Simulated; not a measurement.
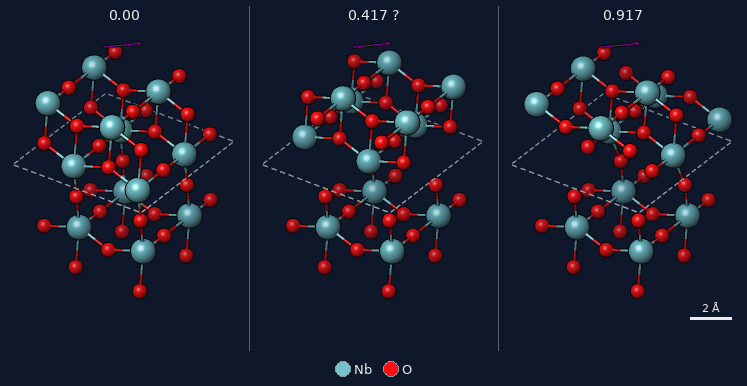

A crystal of Nb2O5 (C2/m): the crystal above a cut along the (1 0 0) plane of the conventional cell (between a plane of O below and one of Nb/O above, 1.89 Å apart) is slid rigidly by fractions of an in-plane lattice vector 5.50 Å long (a generalised stacking fault). One cut stands in each cell, which starts 12.9 Å high; nothing is relaxed, and the dashed outline marks the cut, the arrow on top the direction of slip. Style: ball-and-stick. Shown: the layers on both sides of the cut, obliquely from above.

The calculation used an electronic-structure code, DFT PBEsol, scalar-relativistic, plane waves, PAW. (plane-wave cutoff 420 eV; k-point mesh 7 × 7 × 2; occupations gaussian; smearing width 0.05 eV; no spin polarisation). Energies (free energies at the smearing named) are counted from the relaxed crystal.

| slip (fraction of the lattice vector) | γ (mJ/m²) |
| --- | --- |
| 0.0000 | 0 |
| 0.0833 | 188 |
| 0.1667 | 798 |
| 0.2500 | 1772 |
| 0.3333 | 2655 |
| 0.4167 | ? |
| 0.5000 | 3448 |
| 0.5833 | 3435 |
| 0.6667 | 3072 |
| 0.7500 | 2238 |
| 0.8333 | 1116 |
| 0.9167 | 259 |

Question: Estimate the missing energy from the other rows, and compare with the calculation.

Answer: A straight line between the two neighbours gives 3052 mJ/m². A cubic through the four nearest rows (0.2500, 0.3333, 0.5000, 0.5833) gives, with Lagrange weights, (−0.1667)(1772) + (0.6664)(2655) + (0.6672)(3448) + (−0.1669)(3435) = 3201 mJ/m². The calculation gives 3195 mJ/m², so the cubic is 6 mJ/m² too high and the straight line 143 mJ/m² too low, as the curve bends downwards here.

The whole profile:

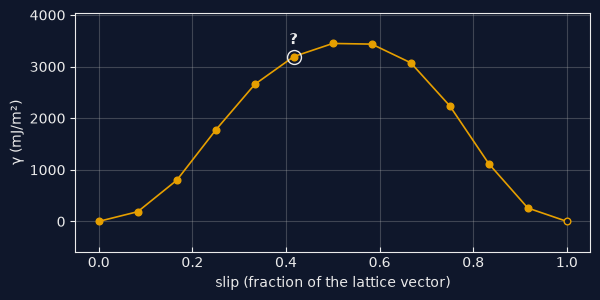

Cost: 12 of the runs behind this (PBEsol single point; inputs of 14 atoms) needed 16 to 63 s of wall time each (median 40 s), on 2 threads of Arm Neoverse V2. Launch command: `dft run input.yaml --threads 2 --pin off --max-ram 5120MiB --backend cpu --events-out ev --progress --plain --runs-dir out`. The hosts were shared, and the program was a development build.
